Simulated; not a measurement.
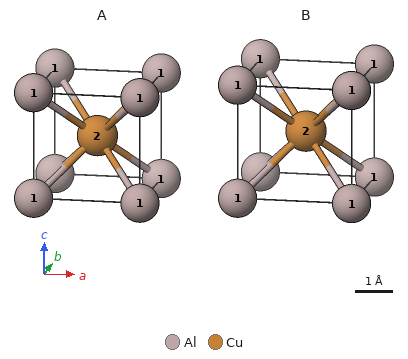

Two geometries of a crystal of AlCu (a generated structure, set up in Pm-3m) (coarse preliminary run), drawn at one scale. One is the start of a relaxation, the other its converged end. A ball-and-stick model of the cell of the calculation, seen slightly off an axis.

Computed with an electronic-structure code, DFT PBEsol, scalar-relativistic, plane waves, PAW. Set-up: plane-wave cutoff 420 eV; k-point mesh 6 × 6 × 6; occupations gaussian; smearing width 0.1 eV; no spin polarisation; cell and atoms relaxed; force threshold 0.05 eV/Å; at most 60 steps.

Q: Which of the two is the end point?

A: Structure A is the relaxed one. Case: Mg → Al, Zn → Cu on all its sites, cell and atoms relaxed. No atom moves by more than 0.005 Å relative to the cell. The drawn cell changes as follows: a = b = c 3.173 → 2.961 Å (−6.7 %); the volume changes by −18.7 %. Some distances before and after: Al1–Cu2 2.748 → 2.564 Å. The space group stays Pm-3m (No. 221). Over 3 accepted moves (4 points after the start) the energy falls by 176 meV per atom. All forces vanish by symmetry, so only the cell relaxes. Pressure: −15.89 GPa at the start and −0.32 GPa at the end. The SCF was repeated once at an unchanged geometry on a basis and grid sized afresh for the cell, which shifted the energy by 1.0 meV per atom at most.

The PBEsol cell relaxation behind this (2 atoms in its input) took 4 s of wall time on one thread (processor not recorded). The program was a development build.
